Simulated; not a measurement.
**Single-point calculation, with input and output: AlNi**

The run: single-point calculation of AlNi (R-3m, 2 atoms in the cell). Method and program: DFT, PBE, plane waves, PAW, no spin polarisation.

The structure derives from an entry of the Crystallography Open Database. Some settings of this run were made unusual or wrong on purpose.

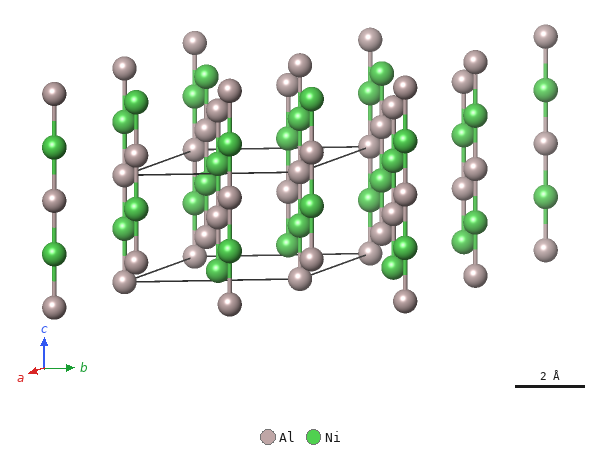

Figure 1. The structure as given in the input (ball-and-stick view of the cell 3 times as large as that of the calculation, set on its symmetry axes, repeated 2 × 2 × 2, seen slightly off an axis).

### Input
```yaml
crystal:
  lattice:
    - [3.0375473682, -0.6075094736, -0.6075094736]
    - [-0.6075094736, 3.0375473682, -0.6075094736]
    - [-0.6075094736, -0.6075094736, 3.0375473682]
  atoms:
    - { symbol: Al, position: [0.0, 0.0, 0.0] }
    - { symbol: Ni, position: [0.5, 0.5, 0.5] }
basis:
  ecutwfc: 420
kpoints:
  mp_grid: { grid: [1, 1, 1] }
hamiltonian:
  xc: pbe
scf:
  occupations: { method: gaussian, width: 0.15 }
  max_iter: 50
output:
  forces: true
  eigenvalues: true
  stress: true
```

Machine: 1 thread of AMD EPYC (Zen 5), 32 GiB of memory available, shared host.

Launch command:
```bash
dft run input.yaml --threads 1 --pin off --max-ram 2560MiB --backend cpu --events-out ev --progress --plain --runs-dir out
```

### Output
```
Engine: dft, x86_64-unknown-linux-gnu
Pseudopotentials: kind: paw
Pseudopotential: Al, paw, valence charge 3, recommended cutoff 420 eV (normal), Al.paw
Pseudopotential: Ni, paw, valence charge 18, recommended cutoff 420 eV (normal), Ni.paw
Functional definition: PBE
  parameter kappa = 0.804
  parameter beta = 0.06672455060314922
  exchange = pbe_x(kappa = kappa, mu = beta*pi^2/3)
  correlation = pbe_c(beta = beta)
Crystal: 2 atoms, lattice volume = 24.215 Å³
Basis set: ecut = 420 eV, 459 PW (Γ), exchange–correlation on 48×48×48 points (8 copies of the dense FFT grid, shifted against one another)
Bands: 15, of which v1, the nominal top of the filled ones, is band 11 counted from 1 (10 counted from 0)
Symmetry: 12 space group operations
Space group: R-3m (ITA 166), of the structure as read, at distance tolerance 2.9e-5 Å
k-points: 1
Non-local potential: Al, projectors of the file, l = 0: 2, l = 1: 2, l = 2: 1
Non-local potential: Ni, projectors of the file, l = 0: 3, l = 1: 2, l = 2: 3, l = 3: 1
PAW form: soft (Blöchl's): semilocal exchange-correlation on the pseudo side does not see the compensation charge
PAW one-centre angular grid: Al, 110 points (default); XC on 64 Gauss nodes
PAW one-centre angular grid: Ni, 590 points (default); XC on 64 Gauss nodes
Initial density: superposition of atomic densities (neutral atoms: chi_scale 0, normalization atom), corrected by the library's trained network
Initial wavefunctions: pseudopotential atomic-orbital guess
Functional: x = pbe(κ = 0.804, μ = 0.2195149727645171), c = pbe(β = 0.06672455060314922)
SCF iter   1: F=—  HF=-6365.602535 eV  |F-HF|=—  |Δ(HF+E_count)|=         —  Δρ=7.72e-2  dr2=9.84e-1  ethr=1.77e-3  ⟨swp⟩=5.0  Hψ=76  notcnv=0
preconditioner: auto → none  [insulator: Δε(μ)=11.305 eV  Ē_g=14.825 eV  σ=0.150 eV  W_gap=0.76  n_scr=12 (ndim 8)  ℏωp=27.2 eV  f_vac=0.000  D(μ)=12.55/eV (n_scr^D=368)  ε∞_Penn≈4.4]
SCF iter   2: F=—  HF=-6365.724655 eV  |F-HF|=—  |Δ(HF+E_count)|=   1.22e-1  Δρ=8.70e-2  dr2=1.03e0  ethr=1.77e-3  ⟨swp⟩=3.0  Hψ=38  notcnv=0
SCF iter   3: F=—  HF=-6365.477141 eV  |F-HF|=—  |Δ(HF+E_count)|=   2.48e-1  Δρ=2.58e-2  dr2=1.04e-1  ethr=1.77e-3  ⟨swp⟩=4.0  Hψ=40  notcnv=0
SCF iter   4: F=—  HF=-6365.475636 eV  |F-HF|=—  |Δ(HF+E_count)|=   1.51e-3  Δρ=5.38e-3  dr2=4.00e-3  ethr=4.94e-4  ⟨swp⟩=2.0  Hψ=22  notcnv=0
SCF iter   5: F=—  HF=-6365.476134 eV  |F-HF|=—  |Δ(HF+E_count)|=   4.98e-4  Δρ=6.25e-4  dr2=3.89e-5  ethr=1.90e-5  ⟨swp⟩=2.0  Hψ=21  notcnv=0
SCF iter   6: F=—  HF=-6365.476147 eV  |F-HF|=—  |Δ(HF+E_count)|=   1.32e-5  Δρ=8.01e-5  dr2=8.42e-7  ethr=1.85e-7  ⟨swp⟩=2.0  Hψ=23  notcnv=0
SCF iter   7: F=-6365.476147 eV  HF=-6365.476147 eV  |F-HF|=2.00e-9  |Δ(HF+E_count)|=   6.83e-7  Δρ=1.11e-5  dr2=1.45e-8  ethr=4.76e-10  ⟨swp⟩=7.0  Hψ=86  notcnv=0
SCF 1 converged in 7 iterations: F = -6365.476147 eV  dr2 = 1.45e-8
  greatest PAW one-centre occupation: 1.018 electrons in one spin orbital (limit 2), on the Ni atom at site 1 (counted from 0), in its partial waves of l = 2
```

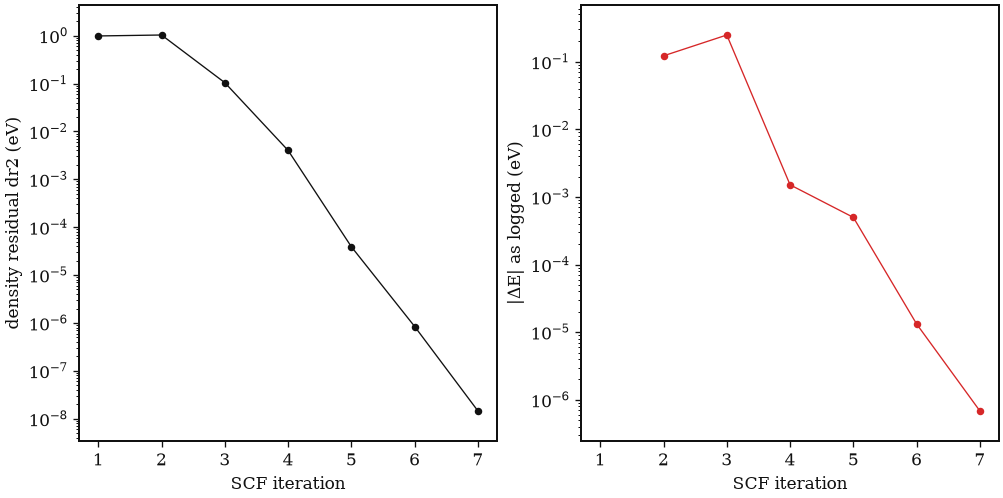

Figure 2. Convergence of the self-consistent field: density residual dr2 and size of the energy change against the SCF iteration. The residual falls almost steadily, with no more than small rises.

```
SCF converged after 7 iterations
Free energy (F): -6365.476147 eV
Harris-Foulkes:  -6365.476147 eV  (|F-HF|=2.00e-9)
Internal energy: -6365.341326 eV  (E = F + TS)
E sigma→0 (E₀):  -6365.408737 eV
Entropy (-TS):   -0.134822 eV (-67.411 meV/atom)
Fermi energy:    22.071443 eV
--- Per-component energies (eV) ---
  E_band       = -349.238008
  E_kinetic    = 339.199112
  E_local      = -4659.485797  (includes V_loc(G=0)·N_el)
  E_nonlocal   = 683.022530
  E_hartree    = 2007.957707
  E_xc         = -127.721574
  E_vxc        = -141.926308  (∫ρ·V_xc dr)
  E_paw        = -2129.066775  (= ΣΔE_a)
  E_vpaw       = -585.969958  (= ΣTr[D̂ρ^β])
  E_aug_tail   = 0.000497  (compensation charges beyond the density's cutoff)
  E_ewald      = -2479.247025
  E_smearing   = -0.134822  (= −TS)
  E_closure    = -0.000000  (closes the sum)
  Σ components = -6365.476147   (vs F -6365.476147, Δ=0.00e0)
--- Forces (eV/Å), atoms counted from 1 ---
  atom   1  Al    -0.00000000     0.00000000    -0.00000000
  atom   2  Ni     0.00000000     0.00000000     0.00000000
  max |Σ_I F_I| component: 6.62e-24 eV/Å
--- Stress (GPa, compression-positive) ---
      124.893072      92.157949      92.157949
       92.157949     124.893072      92.157949
       92.157949      92.157949     124.893072
  P = ⅓ Tr σ = 124.8931 GPa (1248.931 kbar)
--- Band table (eV) ---
  k-point 0: bands = ["-89.8006", "-51.4198", "-49.8072", "-49.8072", "3.2305", "9.4443", "9.6186", "9.6186", "11.6162", "11.6162", "22.1430", "22.1430", "22.5889", "25.2104", "25.2104"]
```

### Outcome

- outcome: converged
- space group (tolerance 0.01 Å): R-3m (166)
- electrons treated: 21
- free energy: −6365.4761 eV
- Fermi energy: 22.071 eV
- gap on the k-point mesh: none (metallic)
- pressure: 124.89 GPa
- largest force (length of the vector): under 0.001 eV/Å
- peak memory: 0.31 GiB

The input was spoiled on purpose: one k-point for a small cell (`kpoints.mp_grid.grid`). One point cannot sample the zone of a small cell. The program still converged; that alone doesn't make its numbers results for the intended system.

The run behind this (2 atoms in its input) took 0.2 s (wall time) on one thread of AMD EPYC 9R45 (Zen 5). The machine was shared, and the program was a development build.
